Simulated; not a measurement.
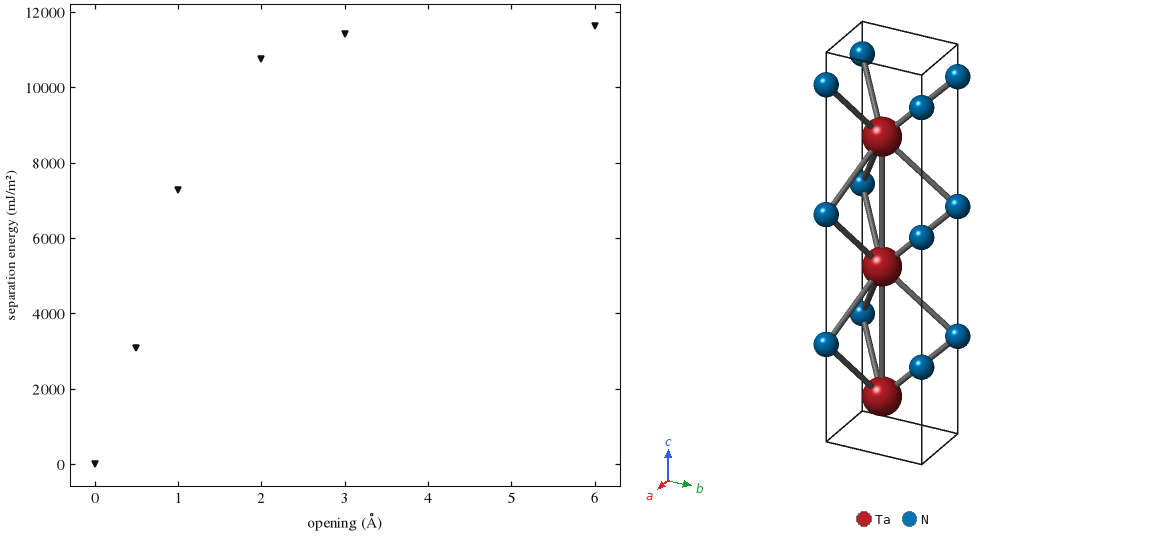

The plot gives the computed separation energy against opening for TaN, space group P-6m2 (No. 187). The cell is drawn beside the plot.

The given structure:
```yaml
crystal:
  lattice:
    - [-2.93615, 0.00000, 0.00000]
    - [-1.46808, -2.54278, 0.00000]
    - [0.00000, 0.00000, 8.65386]
  atoms:
    - { symbol: Ta, position: [0.33333, 0.33333, 0.08332] }
    - { symbol: Ta, position: [0.33333, 0.33333, 0.41665] }
    - { symbol: Ta, position: [0.33333, 0.33333, 0.74998] }
    - { symbol: N, position: [0.00000, 0.00000, 0.91665] }
    - { symbol: N, position: [0.00000, 0.00000, 0.24998] }
    - { symbol: N, position: [0.00000, 0.00000, 0.58332] }
```

Calculation: rigid opening of a crystal across a plane by lengthening cell vector c along the normal, one cut a cell, unrelaxed, by plane-wave density functional theory with PAW datasets, free energies less that of the undisturbed cell; scalar-relativistic. Level: r2SCAN, no spin polarisation.

```json
{"setting": "wave cutoff", "value": "500 eV"}
{"setting": "k mesh", "value": "23×23×7"}
{"setting": "occupations", "value": "Gaussian"}
{"setting": "smearing width", "value": "0.15 eV"}
{"setting": "k shift", "value": "(0, 0, 0) (mesh steps)"}
{"setting": "start", "value": "relaxed"}
{"setting": "height of the cut", "value": "0 (fraction of cell vector c)"}
```

From this curve and the settings, what does the calculation give for the traction at the same points?

The traction goes from 0.03 GPa at opening 0.0 Å to 0.16 GPa at 6.0 Å, not monotonically, with a high of 92.37 GPa at 0.5 Å.

| opening (Å) | traction (GPa) |
| --- | --- |
| 0.0 | 0.03 |
| 0.5 | 92.37 |
| 1.0 | 66.34 |
| 2.0 | 13.88 |
| 3.0 | 2.58 |
| 6.0 | 0.16 |

Run times: 6 of the runs behind this (r2SCAN single point; inputs of 6 atoms) took 58 s to 2.8 min of wall time each (median 92 s), on 2 threads of Arm Neoverse V1. Launch command: `dft run input.yaml --threads 2 --pin off --max-ram 5120MiB --backend cpu --events-out ev --progress --plain --runs-dir out`. The hosts were shared, so the times are rough. The program was a development build.
